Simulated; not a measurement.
A periodic structure is given below.

```xyz
8
Lattice="5.2900 0.0000 0.0000 0.0000 5.2900 0.0000 0.0000 0.0000 5.2900" Properties=species:S:1:pos:R:3 pbc="T T T"
La    0.0000    0.0000    0.0000
N     2.6450    0.0000    0.0000
La    0.0000    2.6450    2.6450
N     2.6450    2.6450    2.6450
La    2.6450    0.0000    2.6450
N     0.0000    0.0000    2.6450
La    2.6450    2.6450    0.0000
N     0.0000    2.6450    0.0000
```

Characterise the structure given above.

Formula: LaN. Space group Fm-3m (No. 225), lattice face-centred cubic. Type of structure: rock salt (NaCl type). The cell comprises 4 formula units: 4 La, 4 N. The polyhedra are LaN6 octahedra; they share corners and edges. Each La atom is coordinated by six N in an octahedral arrangement at 2.65 Å. Around each N lie six La in an octahedral arrangement at 2.65 Å. The bonds build a three-dimensional framework.

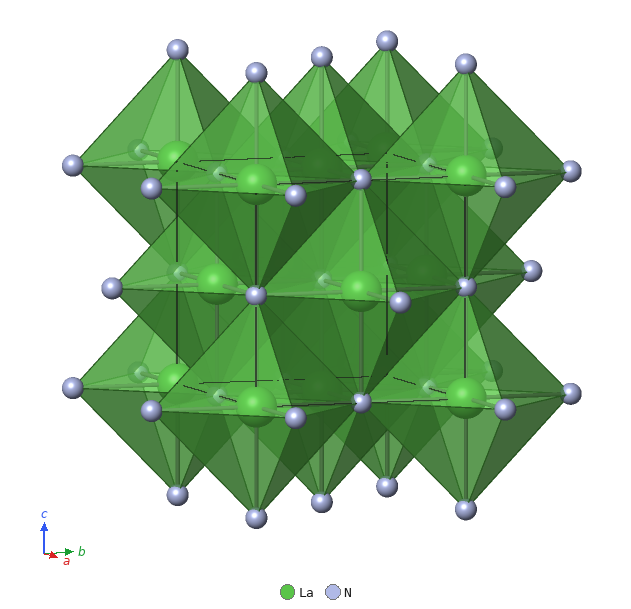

Drawn in the polyhedral manner and seen slightly off an axis. The wireframe shows the conventional unit cell. Some neighbours outside the box are added.

It goes back to a structure as deposited in the Crystallography Open Database. Earlier steps of the study may have refined or changed the cell and positions. It was the input of a calculation with the program.

Run time: the run behind this (2 atoms in its input) took 18 s of wall time on one thread (processor not recorded). The program was a development build.
